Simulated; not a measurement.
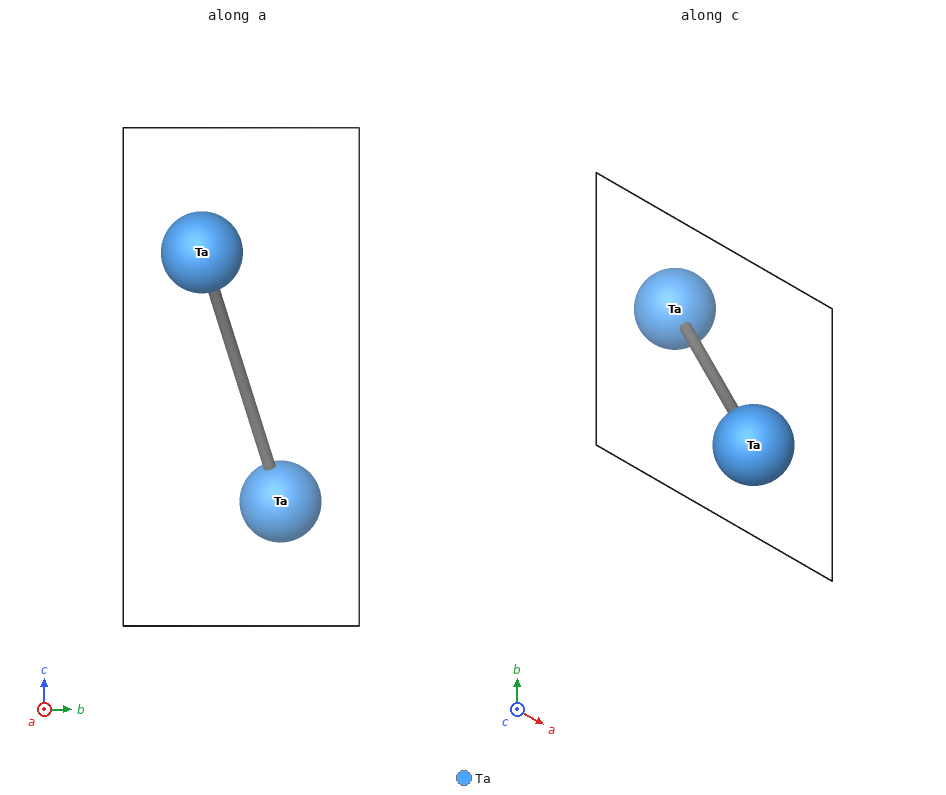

Ball-and-stick drawing of the structure, looking along the a axis and along the c axis. One conventional unit cell is outlined, and atoms on its boundary appear in each equivalent place.

Ta, space group P6_3/mmc (No. 194), a = 2.87 Å, b = 2.87 Å, c = 5.24 Å, α = 90.00°, β = 90.00°, γ = 120.00°.

The numbers come from DFT PBEsol, scalar-relativistic, plane waves, PAW, using a basis cut at 420 eV, a 24×24×12 sampling of the Brillouin zone, Gaussian smearing of 0.15 eV, no spin polarisation.

> What is the electronic character?

No gap: in this calculation bands cross the Fermi level.

> What is the pressure at this volume?

The computed pressure is -5.2 GPa (stretched: it would shrink). The stress isn't hydrostatic: its largest component is 8.9 GPa in size.

The model was built from a structure listed in the Materials Project. The cell was then strained or its atoms displaced on purpose. The program was used for an electronic-structure calculation on it.

At this level of theory the run's own cell isn't at rest (stretched, at -5 GPa), so its distances can differ from those at equilibrium, the more so the softer the solid.

Time and hardware: the PBEsol single point behind this (2 atoms in its input) took 11 s of wall time on one thread of Arm Neoverse V1, with a peak memory of 0.47 GiB. Command: `dft run input.yaml --threads 1 --pin off --max-ram 2560MiB --backend cpu --events-out ev --progress --plain --runs-dir out`. The host was shared, so the time is rough. The program was a development build.
